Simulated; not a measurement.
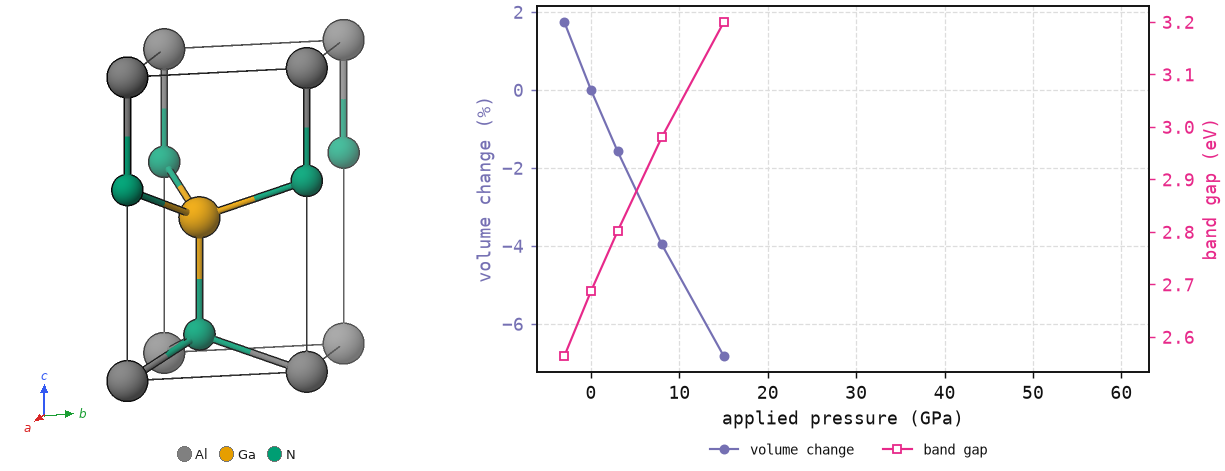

The plot gives the computed volume change and band gap against applied pressure for AlGaN₂, space group P3m1 (No. 156). The conventional cell is drawn beside the plot.

Cell as given: a = 3.172 Å, b = 3.172 Å, c = 5.143 Å, α = 90.00°, β = 90.00°, γ = 120.00°; 4 atoms.

Method: volume, enthalpy and cell of a crystal along a series of hydrostatic pressures at zero temperature, keeping its symmetry; changes are against the given cell; the k mesh follows the cell and the gap; plane waves with PAW datasets, Γ-centred k mesh. Level: PBE, no spin polarisation.

```csv
setting,value
wave cutoff,420 eV
occupations,Gaussian
k mesh at zero pressure,12×12×6
smearing width at zero pressure,0.02 eV
```

The points at applied pressure 30 GPa and 60 GPa are left out of the plot. What values does the calculation give there?

| applied pressure (GPa) | volume change (%) | band gap (eV) |
| --- | --- | --- |
| 30 | −11.85 | 3.606 |
| 60 | −19.10 | 4.240 |

Run times: 7 timed runs behind this (inputs of 4 atoms) took 23 to 45 s of wall time each (median 31 s), on one thread of Arm Neoverse V2 or Intel Xeon Platinum 8375C (Ice Lake). Of these: PBE cell relaxation, 36 s. The hosts were shared with other jobs. The program was a development build.
